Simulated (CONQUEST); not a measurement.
## Run report: AlN, single-point calculation

- system: AlN (4 atoms in the cell)
- method: Kohn-Sham DFT of a periodic cell, PBE, PseudoDojo NC PBE, no spin polarisation (CONQUEST 1.3)

The structure derives from a Materials Project entry.

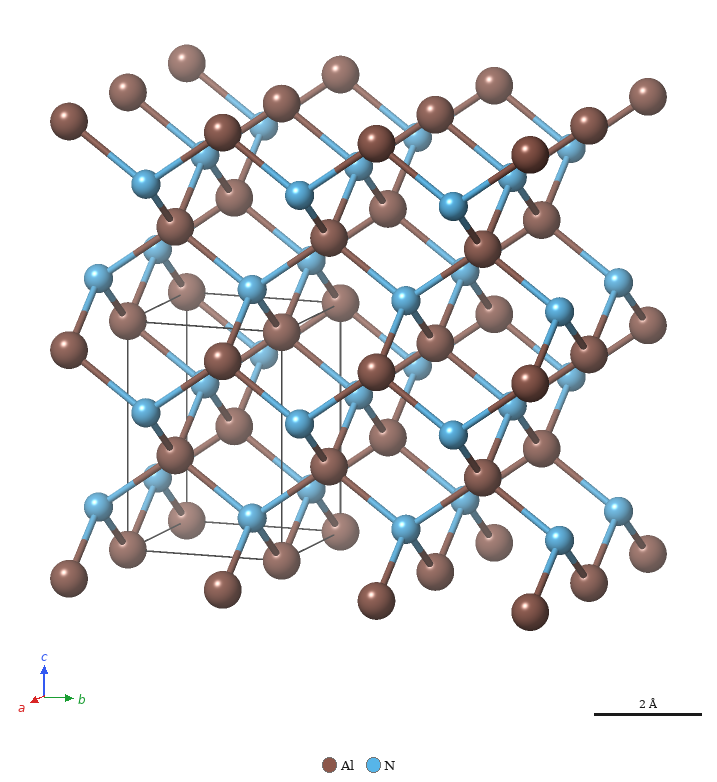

Fig. 1: The structure (ball-and-stick view of the cell of the calculation, repeated 2 × 3 × 2, seen slightly off an axis).

Input file:
```
IO.Title AlN
IO.Coordinates coords.dat
IO.FractionalAtomicCoords T
IO.Iprint 2
IO.Iprint_init 1
General.NumberOfSpecies 2
General.PseudopotentialType hamann
AtomMove.TypeOfRun static
AtomMove.FullStress T
Grid.GridCutoff 150
DM.SolutionMethod diagon
Diag.MPMesh T
Diag.GammaCentred T
Diag.MPMeshX 9
Diag.MPMeshY 9
Diag.MPMeshZ 6
Diag.kT 0.00183747
minE.SCTolerance 1e-6
SC.MaxIters 100
IO.AtomChargeOutput T
%block ChemicalSpeciesLabel
1 26.980 Al
2 14.010 N
%endblock
```

Run on 1 thread of Intel Xeon (Sapphire Rapids), 16 GiB of memory available, shared host.

Launch command:
```bash
Conquest
```

What the program printed:
```
Simulation cell dimensions:     5.8367 a0 x     5.8367 a0 x     8.2543 a0

      Atomic coordinates (a0)
         Atom         X         Y         Z  Species
            1    0.0000    0.0000    0.0000        1
            2    2.9183    2.9183    4.1271        1
            3    0.0000    2.9183    6.1907        2
            4    2.9183    0.0000    2.0636        2

         Monkhorst-Pack mesh:   9 x   9 x   6 gamma-centred
        This calculation includes non-local pseudopotentials,
         with a maximum core radius of      8.23709393

    Job title: AlN
    Job to be run: static calculation

    Ground state search:
      Support functions represented with PAO basis
      1:1 PAO to SF mapping
      Non-spin-polarised electrons
      Solving for the K matrix using diagonalisation
      Using Fermi-Dirac smearing

    Integration grid size:     36 x   36 x   48

    Integration grid spacing:  0.162 a0 x 0.162 a0 x 0.172 a0

    Number of species:  2
    --------------------------------------------------------
    |   #  mass (au)  Charge (e)  SF Rad (a0)  NSF  Label  |
    --------------------------------------------------------
    |   1     26.980       3.000        8.426   13  Al     |
    |   2     14.010       5.000        5.675   13  N      |
    --------------------------------------------------------
          SCF tolerance:                 0.00000100
          SCF iterations:               100

    The functional used will be GGA PBE96

           radial cut-off to be used is taken to be max PAO cut-off radius for this species:    8.237094

           greatest ang. mom. for making density from PAOs:  2

           radial cut-off to be used is taken to be max PAO cut-off radius for this species:    5.483972

           greatest ang. mom. for making density from PAOs:  2
    Minimum blocs/proc is      972. Maximum blocs/proc is      972
    set_atom_dens: In set_atomic_density, electrons :      16.000000000000
 matrix_size & matrix_size_padH =           52          52

    Screened ion int: energy:     -16.854461143954 Ha

    new_SC_potl: Starting.  Tolerance:  0.10000E-05

    PulayMixSC: Starting Pulay mixing, A_up =  0.500 A_dn =  0.500
    PulayMixSC: Spin non-polarised calculation.
          Harris-Foulkes Energy            :       -25.703899162060182 Ha
          (TS=0 as O(N) or entropic contribution is negligible)
          DFT Total Energy                 :       -25.318322219501912 Ha
          Total number of electrons        :        16.000000000000206
    PulayMixSC: Pulay iteration     1 residual:              0.18364E-01
          Harris-Foulkes Energy            :       -25.571932351728961 Ha
          (TS=0 as O(N) or entropic contribution is negligible)
          DFT Total Energy                 :       -25.528694881847265 Ha
          Total number of electrons        :        16.000005725764225
    PulayMixSC: Pulay iteration     2 residual:              0.84879E-02
          Harris-Foulkes Energy            :       -25.555754082122132 Ha
          (TS=0 as O(N) or entropic contribution is negligible)
          DFT Total Energy                 :       -25.555564481247018 Ha
          Total number of electrons        :        16.000005416830007
    PulayMixSC: Pulay iteration     3 residual:              0.23491E-02
          Harris-Foulkes Energy            :       -25.555683714575551 Ha
          (TS=0 as O(N) or entropic contribution is negligible)
          DFT Total Energy                 :       -25.555682325433601 Ha
          Total number of electrons        :        16.000006928986195
    PulayMixSC: Pulay iteration     4 residual:              0.14507E-03
          Harris-Foulkes Energy            :       -25.555682795267209 Ha
          (TS=0 as O(N) or entropic contribution is negligible)
          DFT Total Energy                 :       -25.555682835489069 Ha
          Total number of electrons        :        16.000006939955895
    PulayMixSC: Pulay iteration     5 residual:              0.96565E-05
          Harris-Foulkes Energy            :       -25.555682840529993 Ha
          (TS=0 as O(N) or entropic contribution is negligible)
          DFT Total Energy                 :       -25.555682837799615 Ha
          Total number of electrons        :        16.000007040138165
    PulayMixSC: Pulay iteration     6 residual:              0.16179E-05
          Harris-Foulkes Energy            :       -25.555682839554116 Ha
          (TS=0 as O(N) or entropic contribution is negligible)
          DFT Total Energy                 :       -25.555682839451354 Ha
          Total number of electrons        :        16.000007042614712
    PulayMixSC: Pulay iteration     7 residual:              0.44715E-06
    PulayMixSC: Reached SCF tolerance of  0.44715E-06 after      7 iterations
      | Number of electrons      =        16.000007
      |* band energy as 2Tr[K.H] =        -8.179156556619994 Ha
      |  screened ion-ion energy =       -16.854461143954353 Ha
      |  Ha correction           =        -1.253264614916356 Ha
      |  XC correction           =         0.731207952728170 Ha
      |* Harris-Foulkes energy   =       -25.555682839554116 Ha
      |* DFT total energy        =       -25.555682839451354 Ha
      |  estimated accuracy      =        -0.000000000102762 Ha

    force: Forces on atoms (Ha/a0)
    force:  Atom   X              Y              Z
    force:     1  -0.0000000000  -0.0000000000   0.0000000000
    force:     2   0.0000000000   0.0000000000   0.0000000000
    force:     3  -0.0000000000  -0.0000000000   0.0000000000
    force:     4  -0.0000000000  -0.0000000000  -0.0000000000

    force: Maximum force :        0.00000000(Ha/a0) on atom         4 in z direction
    force: Force Residual:        0.00000000 Ha/a0
    force: Total stress:         -6.98064854     0.00000000     0.00000000 GPa
                             0.00000000    -6.98064854     0.00000000
                             0.00000000     0.00000000    -7.28581802
    force: Average pressure:      7.08237170 GPa

    force: Finished force
    get_E_and_F: Change in energy during last step of electronic optimisation:  0.97588E-09

    BIBLIOGRAPHY: Please consider citing the following references in the conquest.bib file

    CONQUEST:         Bowler2002pt, Miyazaki2004, Nakata2020
    Basis:            Bowler2019
    DM:               Bowler:2006xr
    Pseudopotentials: Hamann2013, Bowler2019
    XC functional:    Perdew1996
```

File coords.dat:
```
    5.8366710591     0.0000000000     0.0000000000
    0.0000000000     5.8366710591     0.0000000000
    0.0000000000     0.0000000000     8.2542993708
4
  0.0000000000   0.0000000000   0.0000000000 1 T T T
  0.5000000000   0.5000000000   0.5000000000 1 T T T
  0.0000000000   0.5000000000   0.7500000000 2 T T T
  0.5000000000   0.0000000000   0.2500000000 2 T T T
```

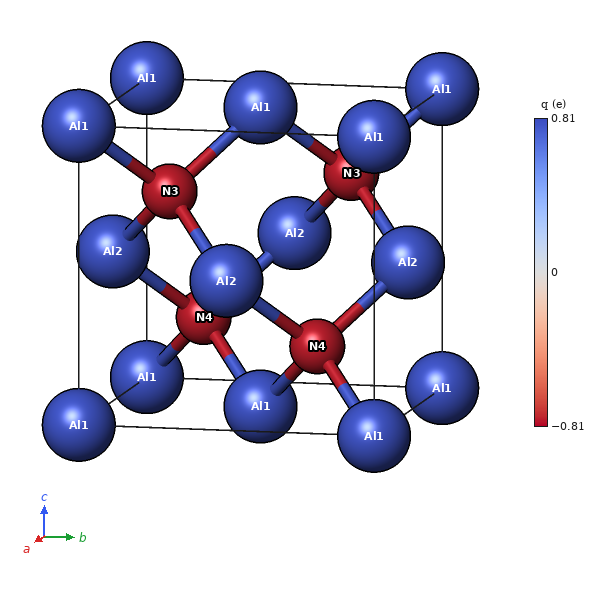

Fig. 2: Mulliken charges, as the colour of each atom (ball-and-stick view of the cell 2 times as large as that of the calculation, set on its symmetry axes, seen slightly off an axis; atoms are numbered from 1 in the order of the input). By element: Al +0.77 and N −0.77 e.

Key numbers:

| quantity | value |
| --- | --- |
| outcome | converged |
| space group (tolerance 0.01 Å) | F-43m (216) |
| electrons treated | 16 |
| free energy | −695.4056 eV |
| Fermi energy | −7.761 eV |
| gap on the k-point mesh | 3.26 eV |
| pressure | 7.08 GPa |
| largest force (length of the vector) | under 0.001 eV/Å |
| wall time | 1.7 min |
| peak memory | 0.75 GiB |

The cell is under a pressure of 7.1 GPa at this level, so it is not at its volume of zero pressure.
